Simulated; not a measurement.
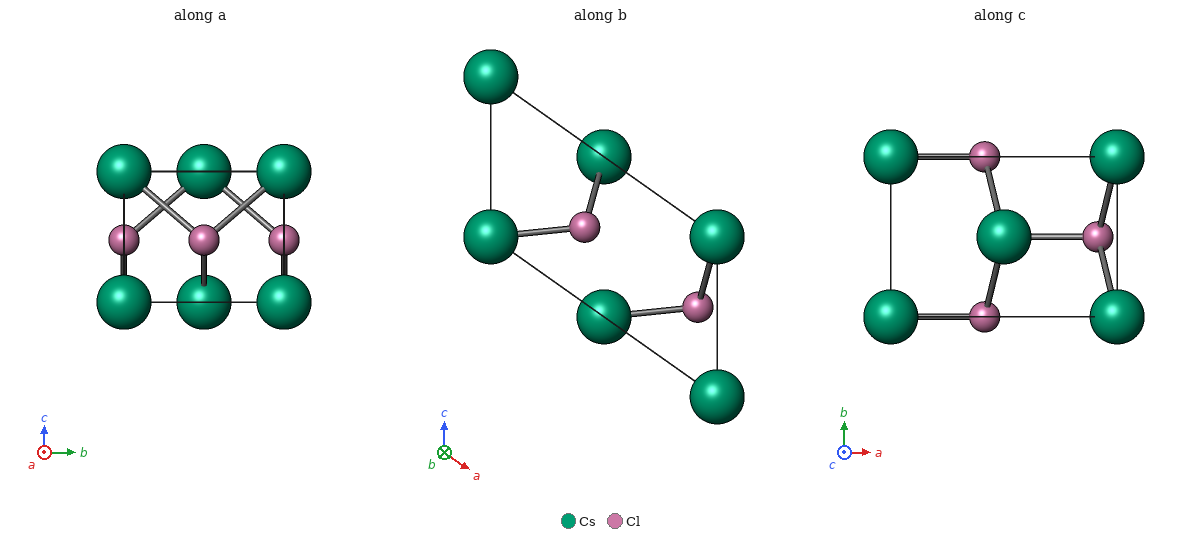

A ball-and-stick picture of a crystal structure, seen along the a axis, along the b axis and along the c axis. Atoms at the boundary of the conventional unit cell (the box) are drawn once for each face, edge or corner they touch.

Cell constants: a = 8.60 Å, b = 4.96 Å, c = 4.96 Å, α = 90.00°, β = 125.26°, γ = 90.00°.

The composition is CsCl.

**What are the crystal system and the lattice centring?**

Base-centred monoclinic.

**Which space group does it belong to?**

Cm (No. 8).

The structure comes from a structure as deposited in the Crystallography Open Database. The cell was then strained or its atoms displaced on purpose. An electronic-structure calculation with the program was run on it.

At this level of theory the run's own cell isn't at rest (force components up to 1.0 eV/Å), so its distances can differ from those at equilibrium, the more so the softer the solid.

Timing: the LDA single point behind this (2 atoms in its input) took 9.1 s of wall time on one thread of Arm Neoverse V2, with a peak memory of 0.38 GiB. The host was shared, so the time is rough. The program was a development build.
